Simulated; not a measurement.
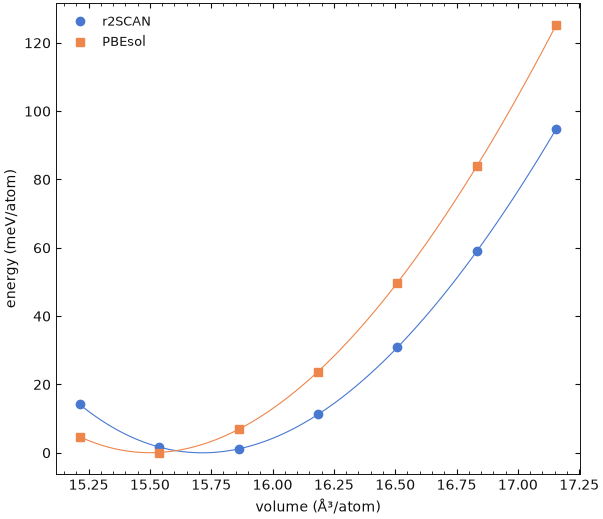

Plotted: energy against volume, with one curve for each functional, for TaRu (space group Pm-3m).

How it was computed, with an electronic-structure code: plane-wave DFT, no spin polarisation; energies at scaled volumes of the given cell, shape and fractions fixed, counted from the fit's minimum, third-order Birch-Murnaghan fit. All runs: no spin polarisation.

- k mesh: 8×8×8
- occupations: Fermi–Dirac
- smearing width: 0.05 eV
- potentials: built-in PAW

Settings that differ: r2SCAN: density cutoff 2000 eV, wave cutoff 500 eV; PBEsol: density cutoff 1680 eV, wave cutoff 420 eV.

> Order the curves by fitted equilibrium volume, smallest first.

PBEsol 15.501, r2SCAN 15.714 Å³/atom.

Timing: 16 timed runs behind this (inputs of 2 atoms) took 5.1 to 73 s of wall time each (median 9.3 s), on 2 threads of Intel Xeon at 2.5 GHz (Skylake/Cascade Lake). The hosts were shared, and the program was a development build.
